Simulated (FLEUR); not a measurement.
# BaTiO3: 7 runs along one coordinate

System: BaTiO3 (Amm2, 5 atoms in the cell).
Method: Kohn-Sham DFT of a periodic cell, PBEsol, all-electron, no spin polarisation (FLEUR MaX-R8.1 (later development tree)).

The 7 runs differ only in the geometry, by an even scaling of the cell at fixed fractional positions. The structure derives from an entry of the Crystallography Open Database.

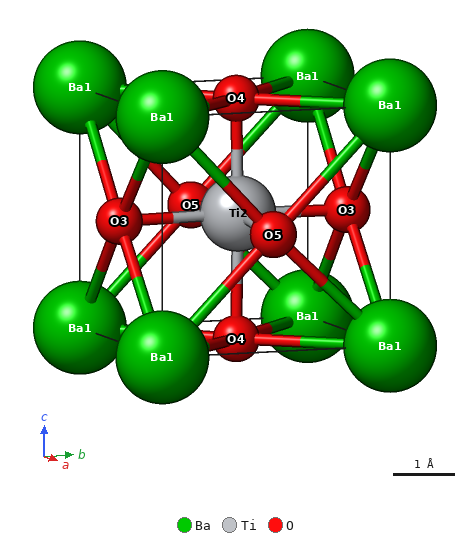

Figure 1. The structure of run 4 (ball-and-stick view of the cell of the calculation, seen slightly off an axis; atoms are numbered from 1 in the order of the input). An atom can appear more than once, as a periodic image.

**Input of run 4**
```
<?xml version="1.0" encoding="UTF-8" standalone="no"?>
<fleurInput fleurInputVersion="0.39">
   <comment>
      BaTiO3                                                                                              
   </comment>
   <calculationSetup>
      <cutoffs Kmax="5.3" Gmax="16.4" GmaxXC="16.4" numbands="0"/>
      <scfLoop itmax="60" minDistance="0.00001" maxIterBroyd="15" imix="Anderson" alpha="0.05" precondParam="0.0" spinf="2.0" sdNocoIR="T"/>
      <coreElectrons ctail="T" frcor="F" kcrel="0" coretail_lmax="0"/>
      <xcFunctional name="PBEs" relativisticCorrections="F"/>
      <magnetism jspins="1"/>
      <soc l_soc="F" theta="0.0" phi="0.0" spav="F"/>
      <expertModes spex="0" secvar="F"/>
      <geometryOptimization l_f="T" forcealpha="1.0" forcemix="BFGS" epsdisp="0.0005" epsforce="0.0002"/>
      <ldaU l_linMix="F" mixParam="0.05" spinf="1.0"/>
   </calculationSetup>
   <cell>
      <bzIntegration valenceElectrons="50.0" mode="hist" fermiSmearingEnergy="0.00183747">
         <kPointListSelection listName="default-1"/>
         <!-- k-points included here -->
         <xi:include xmlns:xi="http://www.w3.org/2001/XInclude" href="kpts.xml"> </xi:include>
      </bzIntegration>
      <!-- symmetry operations included here -->
      <xi:include xmlns:xi="http://www.w3.org/2001/XInclude" href="sym.xml"> </xi:include>
      <bulkLattice scale="1.0">
         <bravaisMatrix>
            <row-1>    7.5315034695933001     0.0000000000000000     0.0000000000000000</row-1>
            <row-2>    0.0000000000000000     5.3609640428777396     5.3765542834056896</row-2>
            <row-3>    0.0000000000000000    -5.3609640428777396     5.3765542834056896</row-3>
         </bravaisMatrix>
      </bulkLattice>
   </cell>
   <atomSpecies>
      <species name="Barium (Ba)" element="Ba" atomicNumber="56">
         <mtSphere radius="2.55" gridPoints="879" logIncrement="0.015"/>
         <atomicCutoffs lmax="10" lnonsphr="10"/>
         <electronConfig flipSpins="F">
            <coreConfig>(1s1/2) (2s1/2) (2p1/2) (2p3/2) (3s1/2) (3p1/2) (3p3/2) (4s1/2) (3d3/2) (3d5/2) (4p1/2) (4p3/2)</coreConfig>
            <valenceConfig>(5s1/2) (4d3/2) (4d5/2) (5p1/2) (5p3/2) (6s1/2)</valenceConfig>
         </electronConfig>
         <energyParameters s="6" p="5" d="4" f="4"/>
         <lo type="SCLO" l="0" n="5" eDeriv="0"/>
         <lo type="HELO" l="1" n="6" eDeriv="0"/>
         <lo type="HELO" l="1" n="6" eDeriv="1"/>
         <lo type="HELO" l="2" n="5" eDeriv="0"/>
         <lo type="HELO" l="2" n="5" eDeriv="1"/>
         <lo type="SCLO" l="3" n="4" eDeriv="2"/>
      </species>
      <species name="Titanium (Ti)" element="Ti" atomicNumber="22">
         <mtSphere radius="1.85" gridPoints="631" logIncrement="0.019"/>
         <atomicCutoffs lmax="8" lnonsphr="8"/>
         <electronConfig flipSpins="F">
            <coreConfig>(1s1/2) (2s1/2) (2p1/2) (2p3/2)</coreConfig>
            <valenceConfig>(3s1/2) (3p1/2) (3p3/2) (4s1/2) (3d3/2) (3d5/2)</valenceConfig>
            <stateOccupation state="(3d3/2)" spinUp="0.400000" spinDown="0.400000"/>
            <stateOccupation state="(3d5/2)" spinUp="0.600000" spinDown="0.600000"/>
         </electronConfig>
         <energyParameters s="4" p="4" d="3" f="4"/>
         <lo type="SCLO" l="0" n="3" eDeriv="0"/>
         <lo type="SCLO" l="1" n="3" eDeriv="0"/>
         <lo type="SCLO" l="1" n="3" eDeriv="1"/>
         <lo type="SCLO" l="2" n="3" eDeriv="2"/>
         <lo type="SCLO" l="3" n="4" eDeriv="2"/>
      </species>
      <species name="Oxygen (O)" element="O" atomicNumber="8">
         <mtSphere radius="1.42" gridPoints="483" logIncrement="0.022"/>
         <atomicCutoffs lmax="8" lnonsphr="8"/>
         <electronConfig flipSpins="F">
            <coreConfig>(1s1/2)</coreConfig>
            <valenceConfig>(2s1/2) (2p1/2) (2p3/2)</valenceConfig>
            <stateOccupation state="(2p1/2)" spinUp="0.666667" spinDown="0.666667"/>
            <stateOccupation state="(2p3/2)" spinUp="1.333333" spinDown="1.333333"/>
         </electronConfig>
         <energyParameters s="2" p="2" d="3" f="4"/>
         <lo type="SCLO" l="0" n="2" eDeriv="2"/>
         <lo type="SCLO" l="1" n="2" eDeriv="2"/>
         <lo type="SCLO" l="2" n="3" eDeriv="2"/>
      </species>
   </atomSpecies>
   <atomGroups>
      <atomGroup species="Barium (Ba)">
         <relPos label="                   1">.0000000000 .0000000000 .0000000000</relPos>
         <force calculate="T" relaxXYZ="TTT"/>
      </atomGroup>
      <atomGroup species="Titanium (Ti)">
         <relPos label="                   2">1.000/2.000 -.4876000000 -.4876000000</relPos>
         <force calculate="T" relaxXYZ="TTT"/>
      </atomGroup>
      <atomGroup species="Oxygen (O)">
         <relPos label="                   3">1.000/2.000 -.0081600000 -.4947600000</relPos>
         <relPos label="                   4">1.000/2.000 -.4947600000 -.0081600000</relPos>
         <force calculate="T" relaxXYZ="TTT"/>
      </atomGroup>
      <atomGroup species="Oxygen (O)">
         <relPos label="                   5">.0000000000 .4874000000 .4874000000</relPos>
         <force calculate="T" relaxXYZ="TTT"/>
      </atomGroup>
   </atomGroups>
   <output dos="F" band="F" slice="F">
      <checks vchk="F" cdinf="F"/>
      <bandDOS minEnergy="-.5*Htr" maxEnergy="0.5*Htr" sigma="0.015" storeEVData="T"/>
      <vacuumDOS vacdos="F" integ="F" star="F" nstars="0" locx1="0.0" locy1="0.0" locx2="0.0" locy2="0.0" nstm="0" tworkf="0.0"/>
      <unfoldingBand unfoldBand="F" supercellX="1" supercellY="1" supercellZ="1"/>
      <plotting iplot="0" polar="F">
         <plot TwoD="T" vec1="  1.0  0.0  0.0" vec2="  0.0  1.0  0.0" vec3="  0.0  0.0  1.0" zero="  0.0  0.0  0.0" file="plot"/>
      </plotting>
      <chargeDensitySlicing numkpt="0" minEigenval="0.0" maxEigenval="0.0" nnne="0" pallst="F"/>
      <specialOutput eonly="F"/>
      <moessbauerParams electricFieldGradient="T" isomerShift="T" coreHyperfine="T" valenceHyperfine="T"/>
      <magneticCircularDichroism mcd="F" energyLo="-10.0" energyUp="0.0"/>
   </output>
  <!-- We include the file relax.xml here to enable relaxations (see documentation) -->
  <xi:include xmlns:xi="http://www.w3.org/2001/XInclude" href="relax.xml"> <xi:fallback/> </xi:include>
</fleurInput>
```

Command:
```bash
inpgen -f crystal.txt -profile fastHighL; mpirun -n 4 fleur_MPI -pe_per_kpt 1
```

Lattice vectors (Å) and fractional positions of run 4:
```
   3.985500    0.000000    0.000000
   0.000000    2.836900    2.845150
   0.000000   -2.836900    2.845150
Ba  0.000000  0.000000  0.000000
Ti  0.500000  0.512400  0.512400
O   0.500000  0.991840  0.505240
O   0.500000  0.505240  0.991840
O   0.000000  0.487400  0.487400
```

Run 2 has the same physical settings and fractional positions; its lattice vectors (Å) are:
```
   3.931635    0.000000    0.000000
   0.000000    2.798559    2.806697
   0.000000   -2.798559    2.806697
```

**Results, with one run withheld**

```tsv
run	volume per atom (Å³)	free energy per atom, from the lowest run given (meV)	gap on the mesh (eV)
1	12.095	10.58	2.07
2	12.353	?	?
3	12.610	0.00	1.98
4	12.867	3.68	1.93
5	13.125	12.55	1.89
6	13.382	25.97	1.85
7	13.639	43.51	1.80
```

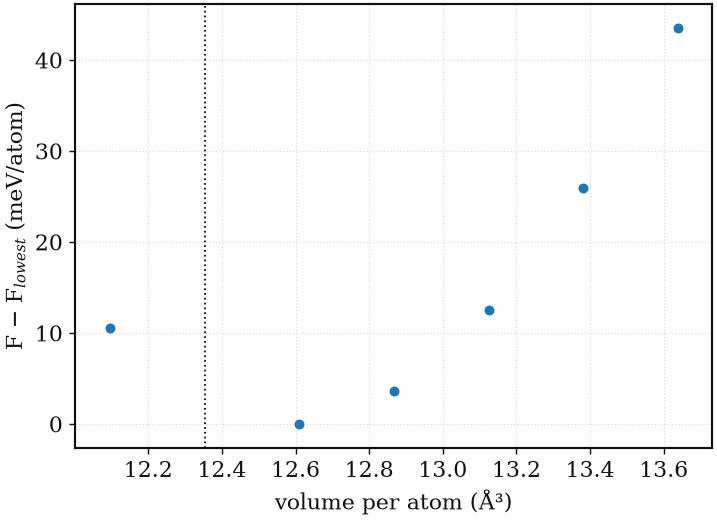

Figure 2. Free energy per atom of the runs given; the dotted line marks run 2.

Fit the runs given and predict run 2.

A cubic polynomial in V^(−2/3) (the Birch–Murnaghan form), fitted to the 6 runs given, misses them by under 0.01 meV per atom. With x = V^(−2/3) − 0.18147 Å⁻², it reads F = 5.5636 − 3203.1 x + 4.5293e+05 x² + 5.7985e+05 x³ (meV per atom). At run 2 it gives 2.06 meV per atom, and the run itself gives 2.03. The fit has its minimum at 12.569 Å³ per atom, where V d²F/dV² gives 178 GPa. Cell shape and fractional positions are held, so this is the stiffness under even scaling; the relaxed bulk modulus wasn't computed. The gap on the mesh goes, without turning, from 2.07 eV in run 1 to 1.80 eV in run 7; run 2 has 2.02 eV. These are gaps of this functional on this mesh, which can miss the band edges; they aren't the measured gap.

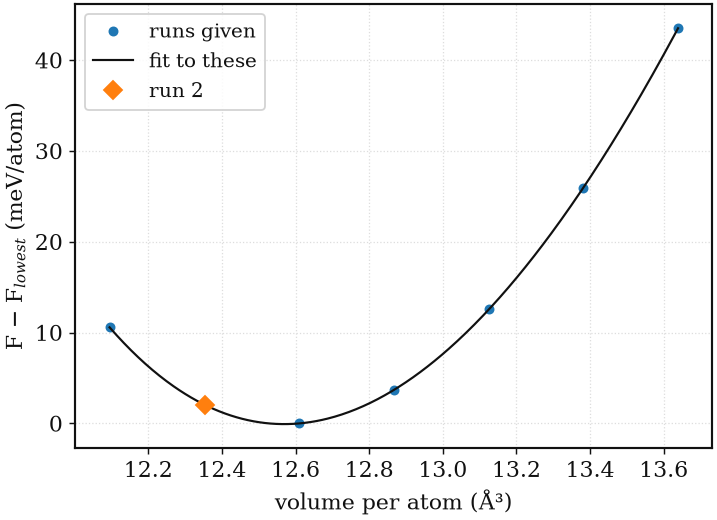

Figure 3. The fit and the withheld run.

**Output (run 2)**
```
Welcome to FLEUR        (www.flapw.de)
      MaX-Release 8.1          (www.max-centre.eu)

 ========== k-point set info ==========
 Selected k-point list: default-1
 k-point list type: mesh
 7 x 7 x 7
 Number of k points: 64

 ------------Calculation Setup---------------------------
 Number of MPI-tasks      :            4
 Number of PE/node        :            4
 Number of OMP-threads    :            1
 Using exactly            1  PE per kpt
 k-points in parallel     :            4
 pe's per k-point         :            1
 No of k-point loops      :           16
 Using exactly            1  PE per kpt
 Using exactly            1  PE per kpt
 Using exactly            1  PE per kpt
 Eigenvalue solver        :       lapack
 Number of basis functions:         1269
 Approximate size of matrices (H+S) per k-point:         0.048 GB
 --------------------------------------------------------

 Iteration:     1   Distance:      27.88437925 me/bohr^3

 Iteration:     2   Distance:      23.15713538 me/bohr^3

 Iteration:     3   Distance:       8.04033883 me/bohr^3

 Iteration:     4   Distance:       7.66581770 me/bohr^3

 Iteration:     5   Distance:       4.52146837 me/bohr^3

 Iteration:     6   Distance:       2.21452438 me/bohr^3

 Iteration:     7   Distance:       0.71636220 me/bohr^3

 Iteration:     8   Distance:       0.41646208 me/bohr^3

 Iteration:     9   Distance:       0.28693542 me/bohr^3

 Iteration:    10   Distance:       0.05762245 me/bohr^3

 Iteration:    11   Distance:       0.08693688 me/bohr^3

 Iteration:    12   Distance:       0.01215633 me/bohr^3

 Iteration:    13   Distance:       0.00728975 me/bohr^3

 Iteration:    14   Distance:       0.01130248 me/bohr^3

 Iteration:    15   Distance:       0.00175479 me/bohr^3

 Iteration:    16   Distance:       0.00140548 me/bohr^3

 Iteration:    17   Distance:       0.00058693 me/bohr^3

 Iteration:    18   Distance:       0.00019460 me/bohr^3

 Iteration:    19   Distance:       0.00004842 me/bohr^3

 Iteration:    20   Distance:       0.00003004 me/bohr^3

 Iteration:    21   Distance:       0.00002343 me/bohr^3

 Iteration:    22   Distance:       0.00000567 me/bohr^3

 ********************************************************************
 Run finished successfully
 Stop message:
   all done
 ********************************************************************
```

Wall-clock times with 5 atoms in the input: PBEsol equation of state (6 runs), 5.8 to 8.7 min each; PBEsol single point, 8.9 min. They ran on 4 MPI ranks of Intel Xeon Platinum 8488C (Sapphire Rapids). This isn't a like-for-like benchmark. The hosts were shared with other jobs, which can slow a run.
